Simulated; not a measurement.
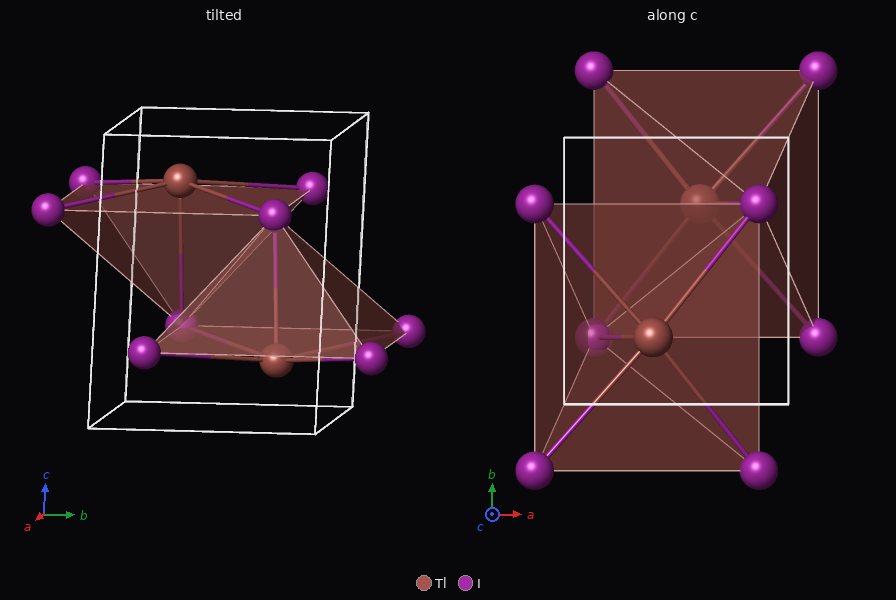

A polyhedral rendering, viewed slightly off an axis and along the c axis. The conventional unit cell is outlined; an atom on or near a face, edge or corner is repeated at each equivalent position. Some atoms of the next cells are drawn as well.

TlI, space group P2_1/m (No. 11), a = 4.576 Å, b = 5.202 Å, c = 6.712 Å, α = 90.00°, β = 107.11°, γ = 90.00°. Its origin is a structure based on an entry of the Crystallography Open Database. The cell was then strained or its atoms displaced on purpose. It went into a calculation with the program.

This one geometry was computed with an electronic-structure code (DFT, plane waves, PAW) at three levels of theory: r2SCAN, HSE06 and PBE.

How does the band gap change with the level of theory?

PBE: a gap of 2.00 eV, indirect, though the smallest direct gap is only 6 meV larger; r2SCAN: a gap of 2.44 eV, indirect, though the smallest direct gap is only 6 meV larger; HSE06: a gap of 2.62 eV, indirect, though the smallest direct gap is only 7 meV larger.

Collect the results in a table.

| level | cutoff (eV) | k-mesh of the run's cell | gap (eV) | pressure (GPa) |
| --- | --- | --- | --- | --- |
| r2SCAN | 500 | 6×6×6 | 2.44 | 0.9 |
| HSE06 | 420 | 4×4×4 | 2.62 | 1.2 |
| PBE | 420 | 6×6×6 | 2.00 | 1.4 |

Gaps are taken on the k-mesh, the band path or extra points of each run.

Wall-clock times with 4 atoms in the input: PBE single point, 7.6 s; r2SCAN single point, 16 s; HSE06 single point, 3.3 min. They ran on 4 threads of Arm Neoverse V1. Launch command: `dft run input.yaml --threads 4 --pin off --max-ram 4608MiB --backend cpu --events-out ev --progress --plain --runs-dir out`. Each time covers all that its run computed. The hosts were shared, so the times are rough. The program was a development build.
